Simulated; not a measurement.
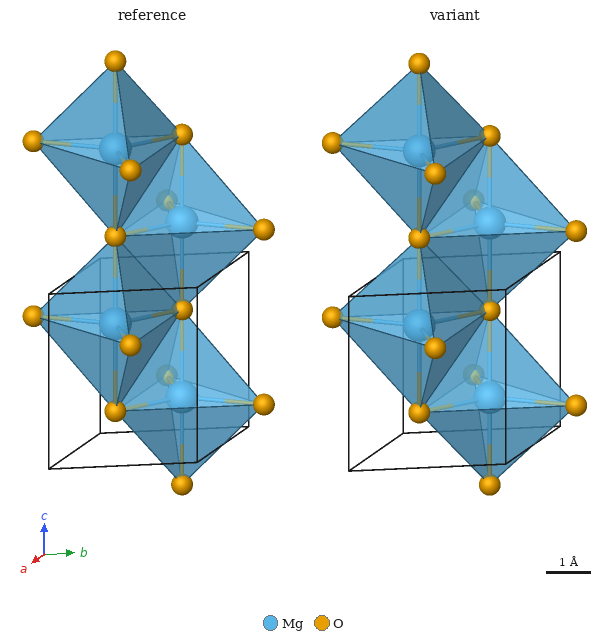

Left: a symmetric starting cell of MgO. Right: the same structure after one change, at the same scale. A polyhedral model of the cell of the calculation, repeated 1 × 1 × 2 with one cell outlined, seen slightly off an axis.

Level of theory: DFT PBE, scalar-relativistic, plane waves, PAW. (plane-wave cutoff 420 eV; k-point mesh 9 × 9 × 6; occupations gaussian; smearing width 0.02 eV; no spin polarisation)

### What distinguishes the right structure from the left one?

The cell is strained by −0.3 % along c and +5.7 % across it (volume +11.4 %), the atoms keeping their fractional coordinates. No relaxation follows. The starting cell wasn't computed here and needn't be at equilibrium, so pressure and forces aren't due to the change alone.

### How do the computed properties respond?

The pressure is −6.9 GPa (not all of it need come from the change, since the unchanged cell can be under pressure at this level too). The principal stresses (compression positive) are −2.5 GPa along c and −9.1 GPa across it. All forces vanish by symmetry. Near-neighbour distances before and after: Mg–O 2.013 → 2.128 Å, Mg–O 2.089 → 2.083 Å. The space group stays P6_3/mmc (No. 194).

Cost: the PBE single point behind this (4 atoms in its input) took 1.9 s on one thread (processor not recorded). The program was a development build.
